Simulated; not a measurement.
## Two runs on Al$_{4}$ZnGa$_{11}$N$_{16}$

System: Al$_{4}$ZnGa$_{11}$N$_{16}$ (defect cell, 32 atoms in the cell, total charge +1).
Method of run A: DFT PBEsol, scalar-relativistic, plane waves, PAW, no spin polarisation.

The structure derives from a Materials Project entry. Text and figures count atoms from 1; the logs count them from 0 in places.

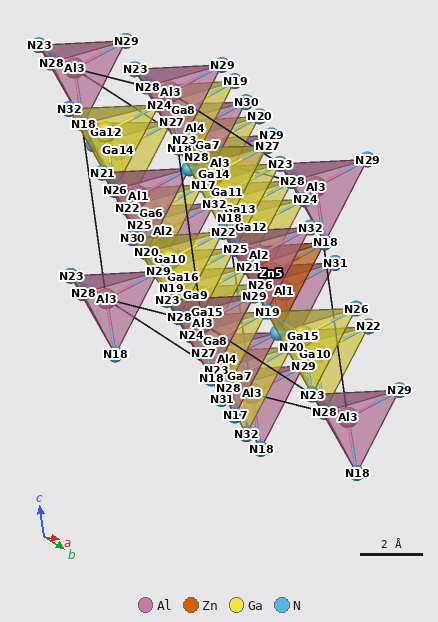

**Figure 1.** The starting structure (polyhedral view of the cell of the calculation, seen slightly off an axis; polyhedra are completed across the faces of the cell; atoms are numbered from 1 in the order of the input). An atom can appear more than once, as a periodic image.

**Input, run A**
```yaml
crystal:
  lattice:
    - [-4.467627936, 4.467627936, 4.467627936]
    - [4.467627936, -4.467627936, 4.467627936]
    - [4.467627936, 4.467627936, -4.467627936]
  atoms:
    - { symbol: Al, position: [0.4986649053, 0.0012136266, 0.5] }
    - { symbol: Al, position: [0.0012136266, 0.4986649053, 0.5] }
    - { symbol: Al, position: [0.0013350947, 0.0013350947, 0.0025487213] }
    - { symbol: Al, position: [0.4987863734, 0.4987863734, -0.0025487213] }
    - { symbol: Zn, position: [0.75, 0.75, 0.5] }
    - { symbol: Ga, position: [0.25, 0.25, 0.5] }
    - { symbol: Ga, position: [0.25, 0.75, 0.0] }
    - { symbol: Ga, position: [0.75, 0.25, 0.0] }
    - { symbol: Ga, position: [0.2517443326, 0.5010182645, 0.250037677] }
    - { symbol: Ga, position: [0.7490194124, -0.0010182645, 0.2507260681] }
    - { symbol: Ga, position: [0.7509805876, 0.5017066557, 0.749962323] }
    - { symbol: Ga, position: [0.2482556674, -0.0017066557, 0.7492739319] }
    - { symbol: Ga, position: [0.5017066557, 0.7509805876, 0.749962323] }
    - { symbol: Ga, position: [-0.0017066557, 0.2482556674, 0.7492739319] }
    - { symbol: Ga, position: [-0.0010182645, 0.7490194124, 0.2507260681] }
    - { symbol: Ga, position: [0.5010182645, 0.2517443326, 0.250037677] }
    - { symbol: "N", position: [0.4999154713, 0.4999154713, 0.753069541] }
    - { symbol: "N", position: [0.0062644558, 0.0062644558, 0.7636668107] }
    - { symbol: "N", position: [1.000029032, 0.4993601583, 0.2546819666] }
    - { symbol: "N", position: [0.4993601583, 1.000029032, 0.2546819666] }
    - { symbol: "N", position: [0.4937355442, 0.7574023549, 0.5] }
    - { symbol: "N", position: [1.0000845287, 0.2531540697, 0.5] }
    - { symbol: "N", position: [0.0006398417, 0.7553218083, 0.0006688737] }
    - { symbol: "N", position: [0.499970968, 0.2546529347, 0.9993311263] }
    - { symbol: "N", position: [0.7574023549, 0.4937355442, 0.5] }
    - { symbol: "N", position: [0.2531540697, 1.0000845287, 0.5] }
    - { symbol: "N", position: [0.2546529347, 0.499970968, 0.9993311263] }
    - { symbol: "N", position: [0.7553218083, 0.0006398417, 0.0006688737] }
    - { symbol: "N", position: [0.2468459303, 0.2468459303, 0.246930459] }
    - { symbol: "N", position: [0.7425976451, 0.7425976451, 0.2363331893] }
    - { symbol: "N", position: [0.7446781917, 0.2453470653, 0.7453180334] }
    - { symbol: "N", position: [0.2453470653, 0.7446781917, 0.7453180334] }
  host:
    lattice:
      - [4.467627936, 0.0, 0.0]
      - [0.0, 4.467627936, 0.0]
      - [0.0, 0.0, 4.467627936]
    atoms:
      - { symbol: Al, position: [0.0, 0.0, 0.0] }
      - { symbol: Ga, position: [0.5, 0.5, 0.0] }
      - { symbol: Ga, position: [0.5, 0.0, 0.5] }
      - { symbol: Ga, position: [0.0, 0.5, 0.5] }
      - { symbol: "N", position: [0.7550309208, 0.7550309208, 0.2449690792] }
      - { symbol: "N", position: [0.7550309208, 0.2449690792, 0.7550309208] }
      - { symbol: "N", position: [0.2449690792, 0.7550309208, 0.7550309208] }
      - { symbol: "N", position: [0.2449690792, 0.2449690792, 0.2449690792] }
total_charge: 1
basis:
  ecutwfc: 420
  xc_grid: 2
kpoints:
  mp_grid: { grid: [2, 2, 2], shift: [0.5, 0.5, 0.5] }
hamiltonian:
  xc: pbesol
scf:
  occupations: { method: gaussian, width: 0.01 }
output:
  forces: true
  stress: false
  eigenvalues: true
  charged_corrections:
    defect_position: [0.75, 0.75, 0.5]
    epsilon: [[9.9239, 0.0, 0.0], [0.0, 9.9239, 0.0], [0.0, 0.0, 9.9239]]
  write_density: true
  write_potential: true
  elf: true
  volumetric_format: npy
relax:
  adjacent_minimum: "off"
  f_tol: 0.025
  max_steps: 45
```

Command:
```bash
dft run input.yaml --threads 4 --pin off --max-ram 10240MiB --backend cpu --events-out ev --progress --plain --runs-dir out
```

Hardware: 4 threads of Oxide Virtual Turin-like (Zen 5), 32 GiB of memory available, shared host.

**Output, shortened to warnings, some set-up lines, iterations and results (run A)**
```
Basis set: ecut = 420 eV, 6963 PW (Γ), exchange–correlation on 108×108×108 points (8 copies of the dense FFT grid, shifted against one another)
Symmetry: 8 space group operations
k-points: 3 of 8 (time reversal used)
Initial density: superposition of atomic densities (neutral atoms scaled as one to the charged cell's electrons: chi_scale 0, normalization atom), corrected by the library's trained network
[...]
SCF iter   1: F=—  HF=-52641.960621 eV  |F-HF|=—  |Δ(HF+E_count)|=         —  Δρ=2.22e-2  dr2=2.58e0  ethr=1.77e-3  ⟨swp⟩=6.0  Hψ=1786  notcnv=0  defer=14
SCF iter   2: F=—  HF=-52641.509530 eV  |F-HF|=—  |Δ(HF+E_count)|=   4.51e-1  Δρ=9.51e-3  dr2=8.28e-1  ethr=1.05e-3  ⟨swp⟩=2.0  Hψ=550  notcnv=0  defer=81
SCF iter   3: F=—  HF=-52641.313070 eV  |F-HF|=—  |Δ(HF+E_count)|=   1.96e-1  Δρ=3.90e-3  dr2=1.05e-1  ethr=3.36e-4  ⟨swp⟩=3.0  Hψ=762  notcnv=0  defer=81
SCF iter   4: F=—  HF=-52641.278463 eV  |F-HF|=—  |Δ(HF+E_count)|=   3.46e-2  Δρ=1.95e-3  dr2=1.20e-2  ethr=4.28e-5  ⟨swp⟩=2.7  Hψ=799  notcnv=0  defer=81
SCF iter   5: F=—  HF=-52641.275788 eV  |F-HF|=—  |Δ(HF+E_count)|=   2.68e-3  Δρ=4.67e-4  dr2=6.81e-4  ethr=4.86e-6  ⟨swp⟩=2.0  Hψ=831  notcnv=0  defer=81
[... 23 lines ...]
SCF iter   4: F=-52641.293737 eV  HF=-52641.293737 eV  |F-HF|=1.46e-10  |Δ(HF+E_count)|=  2.91e-11  Δρ=2.13e-7  dr2=1.17e-10  ethr=1.00e-12  ⟨swp⟩=2.0  Hψ=674  notcnv=0
SCF iter   5: F=-52641.293737 eV  HF=-52641.293737 eV  |F-HF|=2.91e-11  |Δ(HF+E_count)|=  7.28e-11  Δρ=8.96e-8  dr2=2.47e-11  ethr=1.00e-12  ⟨swp⟩=1.7  Hψ=418  notcnv=0
SCF iter   6: F=-52641.293737 eV  HF=-52641.293737 eV  |F-HF|=7.28e-12  |Δ(HF+E_count)|=  2.91e-11  Δρ=2.91e-8  dr2=3.51e-12  ethr=1.00e-12  ⟨swp⟩=4.0  Hψ=1771  notcnv=0
SCF 4 converged in 6 iterations: F = -52641.293737 eV  dr2 = 3.51e-12
relax step   4: F+E_penalty+E_count = -52641.29373699 eV  Δ(F+E_penalty+E_count) = -1.411e-8 eV  max|allowed force component| = 1.565e-2 eV/Å  Δτ_max = 0.0000 Å  (6 SCF …
SCF converged after 6 iterations
Free energy (F): -52641.293737 eV
Harris-Foulkes:  -52641.293737 eV  (|F-HF|=7.28e-12)
Internal energy: -52641.289752 eV  (E = F + TS)
E sigma→0 (E₀):  -52641.291745 eV
Entropy (-TS):   -0.003985 eV (-0.125 meV/atom)
Fermi energy:    8.554375 eV
--- Per-component energies (eV) ---
  E_band       = -39.109138
  E_kinetic    = 3588.253996
  E_local      = -25882.493428  (includes V_loc(G=0)·N_el)
  E_nonlocal   = 6108.995009
  E_hartree    = 11733.786762
  E_xc         = -1990.613987
  E_vxc        = -2015.310201  (∫ρ·V_xc dr)
  E_paw        = -27053.220073  (= ΣΔE_a)
  E_vpaw       = -5306.128441  (= ΣTr[D̂ρ^β])
  E_aug_tail   = 0.000375  (compensation charges beyond the density's cutoff)
  E_ewald      = -19156.814654
  E_core_change = 10.816248  (= ΣΔE_core)
  E_smearing   = -0.003985  (= −TS)
  E_closure    = -0.000000  (closes the sum)
  E_deformation_potential = 17.669135  (in the stress; not in F)
  Σ components = -52641.293737   (vs F -52641.293737, Δ=0.00e0)
--- Forces (eV/Å), atoms counted from 1 ---
  atom   1  Al    -0.00127733     0.00127733     0.00650847
  atom   2  Al     0.00127733    -0.00127733     0.00650847
  atom   3  Al    -0.00127733    -0.00127733    -0.00650847
  atom   4  Al     0.00127733     0.00127733    -0.00650847
  atom   5  Zn    -0.00000000     0.00000000    -0.00000000
  atom   6  Ga     0.00000000    -0.00000000     0.00000000
  atom   7  Ga     0.00000000     0.00000000     0.00000000
  atom   8  Ga    -0.00000000     0.00000000     0.00000000
  atom   9  Ga     0.00580942     0.00023556     0.00162176
  atom  10  Ga    -0.00580942     0.00023556    -0.00162176
  atom  11  Ga    -0.00580942    -0.00023556     0.00162176
  atom  12  Ga     0.00580942    -0.00023556    -0.00162176
  atom  13  Ga    -0.00023556    -0.00580942     0.00162176
  atom  14  Ga    -0.00023556     0.00580942    -0.00162176
  atom  15  Ga     0.00023556    -0.00580942    -0.00162176
  atom  16  Ga     0.00023556     0.00580942     0.00162176
  atom  17  N     -0.00201994    -0.00201994    -0.00290060
  atom  18  N     -0.01565169    -0.01565169     0.00016536
  atom  19  N      0.00043952    -0.00274284    -0.00590431
  atom  20  N     -0.00274284     0.00043952    -0.00590431
  atom  21  N     -0.01565169     0.01565169    -0.00016536
  atom  22  N     -0.00201994     0.00201994     0.00290060
  atom  23  N     -0.00274284    -0.00043952     0.00590431
  atom  24  N      0.00043952     0.00274284     0.00590431
  atom  25  N      0.01565169    -0.01565169    -0.00016536
  atom  26  N      0.00201994    -0.00201994     0.00290060
  atom  27  N      0.00274284     0.00043952     0.00590431
  atom  28  N     -0.00043952    -0.00274284     0.00590431
[...]
```

For run B the input was changed thus:
```diff
-total_charge: 1
+total_charge: -1
```

How does run B compare with run A?

The total energies belong to different systems, so their difference says nothing on which is more stable or more accurate. A gap of 3.59 eV opens on the mesh, where run A has none. A charged cell is computed with a uniform neutralising background, so its energy and pressure depend on the cell and aren't those of a real crystal. The SCF takes 23 iterations over all geometry steps against 25.

**Output, shortened to warnings, some set-up lines, iterations and results (run B)**
```
Basis set: ecut = 420 eV, 6963 PW (Γ), exchange–correlation on 108×108×108 points (8 copies of the dense FFT grid, shifted against one another)
Symmetry: 8 space group operations
k-points: 3 of 8 (time reversal used)
Initial density: superposition of atomic densities (neutral atoms scaled as one to the charged cell's electrons: chi_scale 0, normalization atom), corrected by the library's trained network
[...]
SCF iter   1: F=—  HF=-52624.318017 eV  |F-HF|=—  |Δ(HF+E_count)|=         —  Δρ=2.32e-2  dr2=1.21e0  ethr=1.77e-3  ⟨swp⟩=6.0  Hψ=1862  notcnv=0  defer=13
SCF iter   2: F=—  HF=-52623.893061 eV  |F-HF|=—  |Δ(HF+E_count)|=   4.25e-1  Δρ=5.60e-3  dr2=9.93e-2  ethr=4.89e-4  ⟨swp⟩=2.0  Hψ=876  notcnv=0  defer=84
SCF iter   3: F=—  HF=-52623.842807 eV  |F-HF|=—  |Δ(HF+E_count)|=   5.03e-2  Δρ=3.23e-3  dr2=3.46e-2  ethr=4.00e-5  ⟨swp⟩=2.3  Hψ=737  notcnv=0  defer=84
SCF iter   4: F=—  HF=-52623.834049 eV  |F-HF|=—  |Δ(HF+E_count)|=   8.76e-3  Δρ=1.20e-3  dr2=4.83e-3  ethr=1.40e-5  ⟨swp⟩=2.0  Hψ=805  notcnv=0  defer=84
SCF iter   5: F=—  HF=-52623.835075 eV  |F-HF|=—  |Δ(HF+E_count)|=   1.03e-3  Δρ=6.72e-4  dr2=7.64e-4  ethr=1.95e-6  ⟨swp⟩=2.0  Hψ=809  notcnv=0  defer=84
[... 21 lines ...]
SCF iter   2: F=—  HF=-52623.882784 eV  |F-HF|=—  |Δ(HF+E_count)|=   5.14e-5  Δρ=8.13e-6  dr2=2.94e-7  ethr=3.18e-10  ⟨swp⟩=2.0  Hψ=708  notcnv=0
SCF iter   3: F=—  HF=-52623.882784 eV  |F-HF|=—  |Δ(HF+E_count)|=   2.20e-8  Δρ=4.91e-6  dr2=1.25e-7  ethr=1.18e-10  ⟨swp⟩=2.0  Hψ=537  notcnv=0
SCF iter   4: F=-52623.882784 eV  HF=-52623.882784 eV  |F-HF|=1.10e-8  |Δ(HF+E_count)|=   4.16e-9  Δρ=1.62e-6  dr2=7.37e-9  ethr=4.03e-11  ⟨swp⟩=8.0  Hψ=2561  notcnv=0
SCF 4 converged in 4 iterations: F = -52623.882784 eV  dr2 = 7.37e-9
relax step   4: F+E_penalty+E_count = -52623.88278413 eV  Δ(F+E_penalty+E_count) = -4.626e-7 eV  max|allowed force component| = 1.177e-2 eV/Å  Δτ_max = 0.0000 Å  (4 SCF …
SCF converged after 4 iterations
Free energy (F): -52623.882784 eV
Harris-Foulkes:  -52623.882784 eV  (|F-HF|=1.10e-8)
Internal energy: -52623.882784 eV  (E = F + TS)
E sigma→0 (E₀):  -52623.882784 eV
Fermi energy:    10.705377 eV
--- Per-component energies (eV) ---
  E_band       = -12.814634
  E_kinetic    = 3625.570859
  E_local      = -25891.616455  (includes V_loc(G=0)·N_el)
  E_nonlocal   = 6117.824635
  E_hartree    = 11747.282621
  E_xc         = -2013.531908
  E_vxc        = -2045.055577  (∫ρ·V_xc dr)
  E_paw        = -27059.270504  (= ΣΔE_a)
  E_vpaw       = -5314.100850  (= ΣTr[D̂ρ^β])
  E_aug_tail   = 0.000380  (compensation charges beyond the density's cutoff)
  E_ewald      = -19160.958661
  E_core_change = 10.816248  (= ΣΔE_core)
  E_smearing   = -0.000000  (= −TS)
  E_closure    = 0.000000  (closes the sum)
  E_deformation_potential = -17.669135  (in the stress; not in F)
  Σ components = -52623.882784   (vs F -52623.882784, Δ=0.00e0)
--- Forces (eV/Å), atoms counted from 1 ---
  atom   1  Al    -0.00033265     0.00033265     0.00211854
  atom   2  Al     0.00033265    -0.00033265     0.00211854
  atom   3  Al    -0.00033265    -0.00033265    -0.00211854
  atom   4  Al     0.00033265     0.00033265    -0.00211854
  atom   5  Zn     0.00000000     0.00000000     0.00000000
  atom   6  Ga    -0.00000000    -0.00000000     0.00000000
  atom   7  Ga     0.00000000     0.00000000     0.00000000
  atom   8  Ga    -0.00000000     0.00000000    -0.00000000
  atom   9  Ga     0.00160785    -0.00442065    -0.00471741
  atom  10  Ga    -0.00160785    -0.00442065     0.00471741
  atom  11  Ga    -0.00160785     0.00442065    -0.00471741
  atom  12  Ga     0.00160785     0.00442065     0.00471741
  atom  13  Ga     0.00442065    -0.00160785    -0.00471741
  atom  14  Ga     0.00442065     0.00160785     0.00471741
  atom  15  Ga    -0.00442065    -0.00160785     0.00471741
  atom  16  Ga    -0.00442065     0.00160785    -0.00471741
  atom  17  N      0.00497787     0.00497787     0.00046026
  atom  18  N      0.00637037     0.00637037     0.00116132
  atom  19  N     -0.01176624     0.01060693     0.00139217
  atom  20  N      0.01060693    -0.01176624     0.00139217
  atom  21  N      0.00637037    -0.00637037    -0.00116132
  atom  22  N      0.00497787    -0.00497787    -0.00046026
  atom  23  N      0.01060693     0.01176624    -0.00139217
  atom  24  N     -0.01176624    -0.01060693    -0.00139217
  atom  25  N     -0.00637037     0.00637037    -0.00116132
  atom  26  N     -0.00497787     0.00497787    -0.00046026
  atom  27  N     -0.01060693    -0.01176624    -0.00139217
  atom  28  N      0.01176624     0.01060693    -0.00139217
  atom  29  N     -0.00497787    -0.00497787     0.00046026
[...]
```

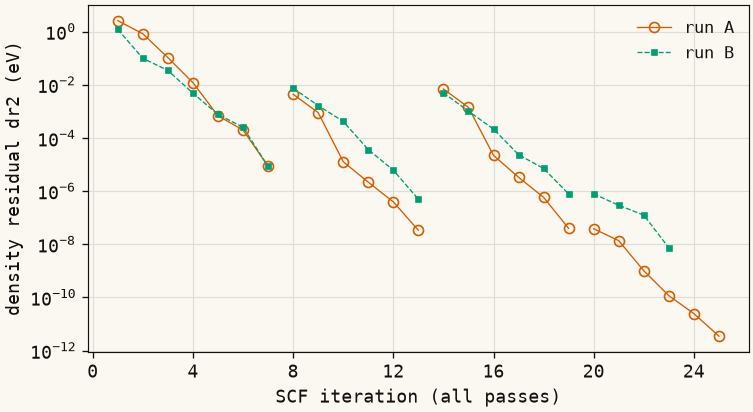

**Figure 2.** Convergence of the two runs: density residual dr2 against the SCF iteration. A break in a curve parts two SCF passes. Run A takes 25 iterations in all, and run B takes 23.

**The two runs side by side**

```tsv
quantity	run A	run B
outcome	converged	converged
free energy per atom (eV)	−1645.0404	−1644.4963
gap on the mesh (eV)	0.00	3.59
largest force (eV/Å)	0.022	0.016
SCF iterations	25	23
irreducible k-points	3	3
wall time (shared host)	20 s	22 s
```

For both runs: The cell is charged and computed with a neutralising background, so its energy and pressure depend on the cell and aren't those of a real crystal. For run A: The k-point mesh may be coarse for a cell of this size, so the results may not be converged.
